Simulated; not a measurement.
Consider this structure.

```
Te Cd
1.0
    -6.41000    0.00000    0.00000
     0.00000    0.00000    6.50615
     0.00000    6.41000    0.00000
Te Cd
4 4
Direct
  0.25000 0.25000 0.25000
  0.75000 0.25000 0.75000
  0.75000 0.75000 0.25000
  0.25000 0.75000 0.75000
  0.00000 0.00000 0.00000
  0.50000 0.00000 0.50000
  0.50000 0.50000 0.00000
  0.00000 0.50000 0.50000
```

### Describe what this structure looks like.

The solid is CdTe. Strictly the space group is I-4m2 (No. 119, within 0.01 Å). It is a distorted form of a face-centred cubic structure, space group F-43m (No. 216) within 0.25 Å: zinc blende (sphalerite type). One cell contains 4 Cd, 4 Te, 8 atoms in all. Around each Te lie four Cd in a tetrahedral arrangement at 2.79 Å. Cd bonds to four Te in a tetrahedral arrangement at 2.79 Å. The bonds build a three-dimensional framework.

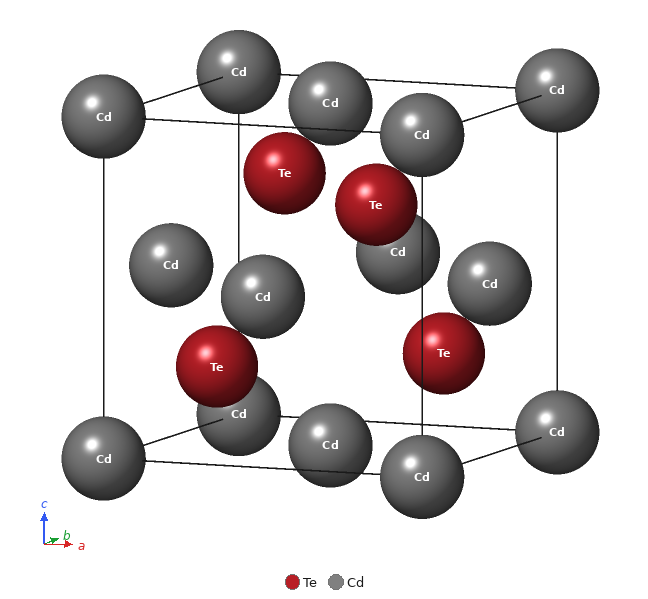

The image is a spheres-only drawing of a crystal, viewed slightly off an axis. One drawn cell (a repeat of the simulation cell) is outlined, and atoms on its boundary appear in each equivalent place.

Its origin is a structure as deposited in the Crystallography Open Database. The cell was then strained or its atoms displaced on purpose. The program was used for an electronic-structure calculation on it.

Run time: the PBE single point behind this (2 atoms in its input) took 5.8 s (wall time) on one thread of Arm Neoverse V2, with a peak memory of 0.38 GiB. Command: `dft run input.yaml --threads 1 --pin off --max-ram 2560MiB --backend cpu --events-out ev --progress --plain --runs-dir out`. The host was shared, and the program was a development build.
